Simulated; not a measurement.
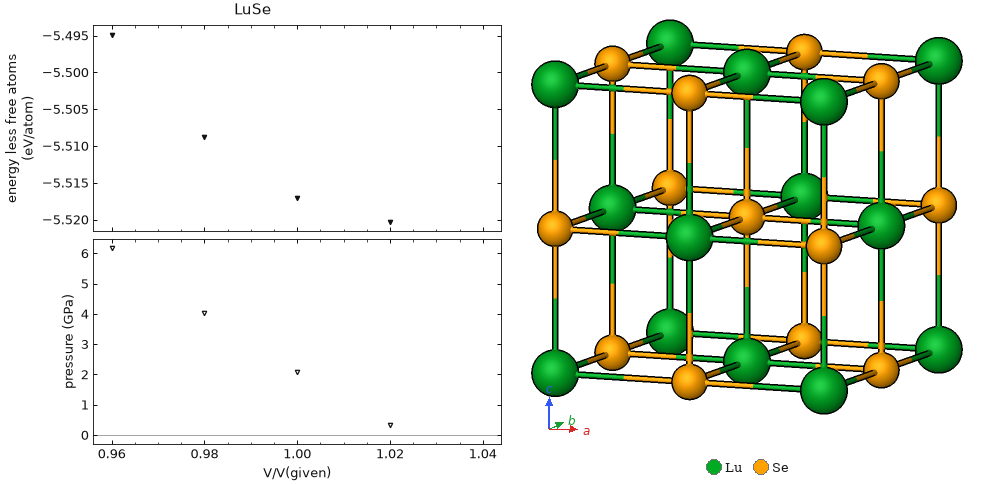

The picture above shows the energy less free atoms and pressure against V/V(given) for LuSe, space group Fm-3m (No. 225). The conventional cell is drawn beside the plot.

Structure:
```cif
data_structure
_symmetry_space_group_name_H-M 'P 1'
_symmetry_Int_Tables_number 1
_cell_length_a 3.9559
_cell_length_b 3.9559
_cell_length_c 3.9559
_cell_angle_alpha 60.000
_cell_angle_beta 60.000
_cell_angle_gamma 60.000
_cell_volume 43.78
loop_
_atom_site_label
_atom_site_type_symbol
_atom_site_fract_x
_atom_site_fract_y
_atom_site_fract_z
_atom_site_occupancy
Lu1 Lu 0.00000 0.00000 0.00000 1
Se1 Se 0.50000 0.50000 0.50000 1
```

How it was computed, with an electronic-structure code: periodic Kohn-Sham DFT of a crystal at fixed atoms, scaled to the stated factor times the given cell; pressure positive in compression, energy less spherical unpolarised free atoms. Level: PBE.

```csv
setting,value
method,all-electron LAPW
relativity,scalar
k mesh,10×10×10
occupations,Fermi–Dirac
smearing width,0.05 eV
basis error target,0.5 (meV/atom)
nucleus,Gaussian
```

V(given) is 21.89 Å³/atom.

The point at V/V(given) 1.04 is left out of the plot. What does the calculation give there?

```json
{"V/V(given)": "1.04", "energy less free atoms (eV/atom)": "-5.5191", "pressure (GPa)": "-1.202"}
```

Note: no spin-orbit coupling on heavy atoms.

Time and hardware: 5 timed runs behind this (inputs of 2 atoms) needed 13 to 19 s of wall time each (median 14 s), on one thread (processor not recorded). The program was a development build.
